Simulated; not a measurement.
System: a (012) slab cut from HfS₂ (P-3m1), unrelaxed, of composition Hf₅S₁₂ (not the bulk's), ended by S planes, 17 atoms in the cell.

```yaml
crystal:
  lattice:
    - [3.59226, 0.00000, 0.00000]
    - [0.00000, 8.60649, 0.00000]
    - [0.00000, 0.00000, 27.23335]
  atoms:
    - { symbol: S, position: [0.50000, 0.20349, 0.27540] }
    - { symbol: S, position: [0.00000, 0.53519, 0.32997] }
    - { symbol: Hf, position: [0.50000, 0.73868, 0.34215] }
    - { symbol: S, position: [0.00000, 0.94217, 0.35432] }
    - { symbol: S, position: [0.50000, 0.27387, 0.40890] }
    - { symbol: Hf, position: [0.00000, 0.47736, 0.42107] }
    - { symbol: S, position: [0.50000, 0.68084, 0.43325] }
    - { symbol: S, position: [0.00000, 0.01255, 0.48782] }
    - { symbol: Hf, position: [0.50000, 0.21604, 0.50000] }
    - { symbol: S, position: [0.00000, 0.41952, 0.51218] }
    - { symbol: S, position: [0.50000, 0.75123, 0.56675] }
    - { symbol: Hf, position: [0.00000, 0.95472, 0.57893] }
    - { symbol: S, position: [0.50000, 0.15820, 0.59110] }
    - { symbol: S, position: [0.00000, 0.48991, 0.64568] }
    - { symbol: Hf, position: [0.50000, 0.69340, 0.65785] }
    - { symbol: S, position: [0.00000, 0.89688, 0.67003] }
    - { symbol: S, position: [0.50000, 0.22859, 0.72460] }
```

DFT PBEsol, scalar-relativistic, plane waves, PAW, no spin polarisation, 7×3×1 k mesh, Gaussian smearing of 0.05 eV.

What does the potential across the slab give for the work function?

The work function is 6.10 eV, the same on both faces. The two vacuum levels agree, so the slab has no net dipole along its normal. The outermost atoms are 12.2 Å apart, which leaves 15.0 Å of vacuum in a cell 27.2 Å high.

The atoms aren't at rest in this cell (largest force 2.1 eV/Å), so the relaxed material can differ. Spin-orbit coupling is left out, which matters for Hf.

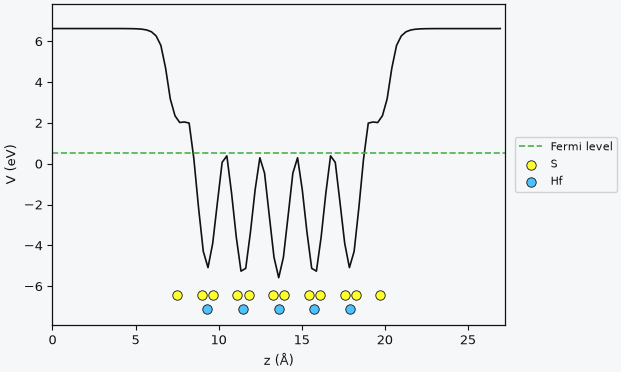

Plane-averaged electrostatic potential energy of an electron across the slab; circles at the bottom mark the heights of the atoms.

Run time: the PBEsol single point behind this (17 atoms in its input) needed 2.8 min on 2 threads of Intel Xeon at 2.5 GHz (Skylake/Cascade Lake), with a peak memory of 1.6 GiB. The command was `dft run input.yaml --threads 2 --pin off --max-ram 5120MiB --backend cpu --events-out ev --progress --plain --runs-dir out`. The host was shared, so the time is rough. The program was a development build.
